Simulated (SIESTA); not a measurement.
**Sn$_{2}$Ir: 7 runs along one coordinate**

System: Sn$_{2}$Ir (Fm-3m, 3 atoms in the cell).
Method: Kohn-Sham DFT of a periodic cell, PBEsol, PseudoDojo 0.4 standard, converted to PSML, no spin polarisation (SIESTA 5.4.2).

The 7 runs differ only in the geometry, by an even scaling of the cell at fixed fractional positions. The structure derives from an entry of the Crystallography Open Database.

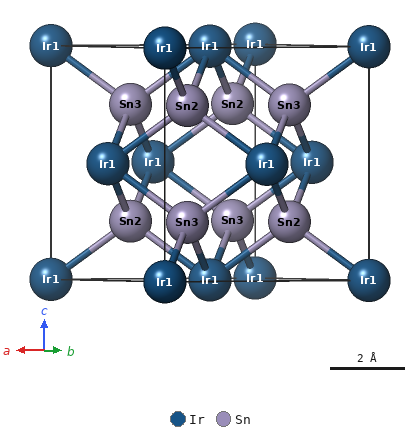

Figure 1. The structure of run 4 (ball-and-stick view of the cell 4 times as large as that of the calculation, set on its symmetry axes, seen at an oblique angle; atoms are numbered from 1 in the order of the input). An atom can appear more than once, as a periodic image.

**Input of run 4**
```
SystemName                      Sn2Ir
SystemLabel                     Sn2Ir
NumberOfSpecies                 2
NumberOfAtoms                   3
%block ChemicalSpeciesLabel
  1  77 Ir
  2  50 Sn
%endblock ChemicalSpeciesLabel

LatticeConstant                 1.0 Ang
%block LatticeVectors
     0.0000000000     3.1690000000     3.1690000000
     3.1690000000     0.0000000000     3.1690000000
     3.1690000000     3.1690000000     0.0000000000
%endblock LatticeVectors
AtomicCoordinatesFormat         Fractional
%block AtomicCoordinatesAndAtomicSpecies
     0.0000000000     0.0000000000     0.0000000000  1  Ir
     0.7500000000     0.7500000000     0.7500000000  2  Sn
     0.2500000000     0.2500000000     0.2500000000  2  Sn
%endblock AtomicCoordinatesAndAtomicSpecies

%block kgrid.MonkhorstPack
    7   0   0  0.0
    0   7   0  0.0
    0   0   7  0.0
%endblock kgrid.MonkhorstPack
XC.Functional                   GGA
XC.Authors                      PBEsol
PAO.BasisSize                   DZP
PAO.EnergyShift                 0.003 Ry
Mesh.Cutoff                     800 Ry
OccupationFunction              FD
ElectronicTemperature           0.05 eV
MaxSCFIterations                120
SCF.MustConverge                false
SCF.Mixer.Method                Pulay
SCF.Mixer.Weight                0.25
SCF.Mixer.History               8
SCF.DM.Tolerance                5.0e-05
SCF.H.Tolerance                 1.0e-03 eV
WriteForces                     true
Charge.Mulliken                 end
%block PAO.Basis
  Ir 5
  n=5 0 2
    2.799 0.000
  n=6 0 2
    6.762 0.000
  n=5 1 2
    3.326 0.000
  n=6 1 1
    6.762
  n=5 2 2
    5.613 0.000
  Sn 4
  n=5 0 2
    6.406 0.000
  n=5 1 2
    8.599 0.000
  n=4 2 2
    3.767 0.000
  n=5 2 1
    8.599
%endblock PAO.Basis
```

Command:
```bash
siesta Sn2Ir.fdf > Sn2Ir.out 2>&1
```

Run 3 differs from it as follows:
```diff
-     0.0000000000     3.1690000000     3.1690000000
-     3.1690000000     0.0000000000     3.1690000000
-     3.1690000000     3.1690000000     0.0000000000
+     0.0000000000     3.1477309028     3.1477309028
+     3.1477309028     0.0000000000     3.1477309028
+     3.1477309028     3.1477309028     0.0000000000
```

**Results, with one run withheld**

```tsv
run	volume per atom (Å³)	free energy per atom, from the lowest run given (meV)	pressure (GPa)
1	19.944	63.06	12.71
2	20.368	34.57	8.91
3	20.792	?	?
4	21.217	4.16	2.85
5	21.641	0.00	0.38
6	22.065	1.89	−1.71
7	22.490	8.97	−3.60
```

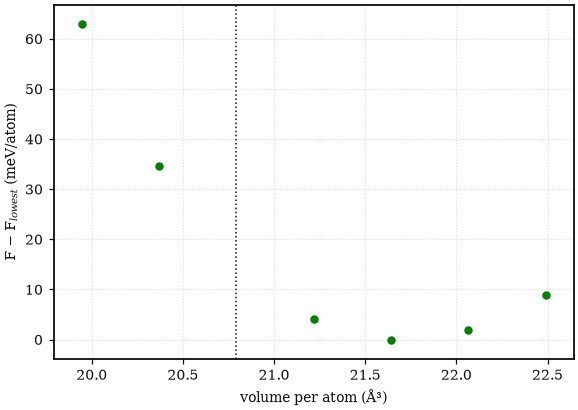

Figure 2. Free energy per atom of the runs given; the dotted line marks run 3.

What should run 3 give?

A cubic polynomial in V^(−2/3) (the Birch–Murnaghan form), fitted to the 6 runs given, misses them by at most 0.02 meV per atom. With x = V^(−2/3) − 0.13032 Å⁻², it reads F = 3.5091 + 3951.3 x + 1.1063e+06 x² + 1.0153e+07 x³ (meV per atom). At run 3 it gives 15.35 meV per atom, and the run itself gives 15.36. The slope of the fit gives a pressure −dF/dV of 5.67 GPa there, and the run prints 5.68 GPa. The fit has its minimum at 21.712 Å³ per atom, where V d²F/dV² gives 114 GPa: the bulk modulus at this level, since symmetry fixes the shape and the positions.

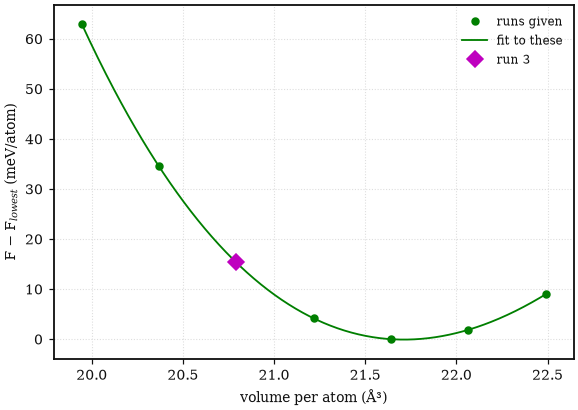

Figure 3. The fit and the withheld run.

**Some lines of the output (run 3)**
```
[...]
outcell: Cell volume (Ang**3)        :     62.3768
stepf: Fermi-Dirac step function
siesta: Etot    =     -7405.717475
siesta: FreeEng =     -7405.725898
        iscf     Eharris(eV)        E_KS(eV)     FreeEng(eV)     dDmax    Ef(eV) dHmax(eV)
siesta: E_KS(eV) =            -7408.5373
siesta: E_KS - E_eggbox =     -7408.5373
siesta: Etot    =     -7408.537311
siesta: FreeEng =     -7408.543603
siesta:         Fermi =      -4.533774
siesta: Cell volume =         62.376757 Ang**3
    Orbital volume contribution        =           3.705411 eV
```

Notes on the run: xc_check: WARNING: Pseudopotential generated with GGA PBE functional. Points of doubt noted for this run: mulliken charges of long orbitals; valence orbitals made in semicore potential. Spin–orbit coupling is left out, which matters for Ir. With a small basis of atomic orbitals these values can differ much from converged plane-wave results.

Timing: 7 timed runs behind this (PBEsol single point; inputs of 3 atoms) took 88 s to 1.8 min of wall time each (median 92 s), on one thread of Arm Neoverse V1. Launch command of the longest: `siesta < Sn2Ir.fdf > Sn2Ir.out 2>&1`. The hosts were shared with other jobs, which can slow a run.
